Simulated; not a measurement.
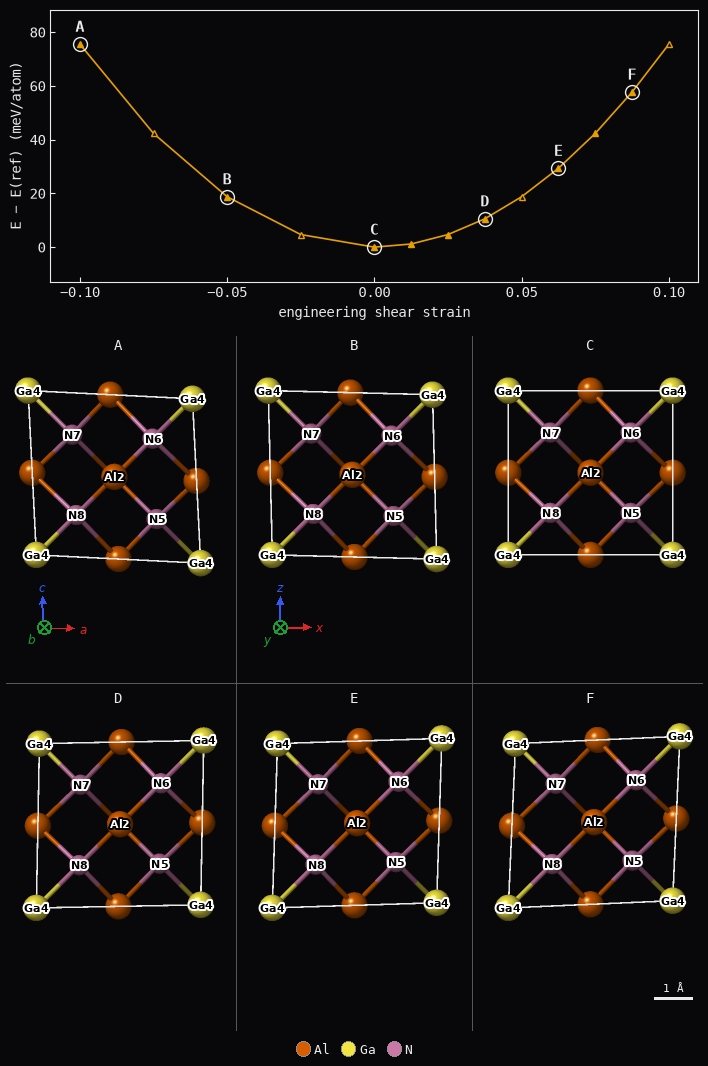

Energy scan for a crystal of Al3GaN4 (P-43m), in which the cell is strained in shear in the xz plane, with the atoms kept at their fractional coordinates. x, y and z are the Cartesian axes of the input. The lettered frames are marked on the plot. Hollow markers are points alike by symmetry, not computed again. Style: ball-and-stick. Shown: the cell of the calculation, along the b axis.

Level of theory: DFT r2SCAN, scalar-relativistic, plane waves, PAW. (plane-wave cutoff 500 eV; k-point mesh 6 × 6 × 6; occupations gaussian; smearing width 0.05 eV; no spin polarisation). Energies (free energies at the smearing named) are counted from the relaxed crystal.

**What does the scan show?**

The lowest computed point lies at the strain 0.00 (0.0 meV/atom). At the ends of the scan the energy is 75.5 meV/atom (−0.10) and 75.5 meV/atom (0.10). The curvature at zero strain, (1/V) d²E/dε², is about 230 GPa; it is C₅₅ with clamped ions. The distortion takes the space group from P-43m to Cmm2. At the strain −0.10 the cell of the drawing goes a 4.401 → 4.407 Å, c 4.401 → 4.407 Å, β 90.0° → 95.7°.

Run times: 9 of the runs behind this (r2SCAN single point; inputs of 8 atoms) took 11 to 23 s of wall time each (median 15 s), on 2 threads of Intel Xeon Platinum 8259CL (Skylake/Cascade Lake). The hosts were shared, and the program was a development build.
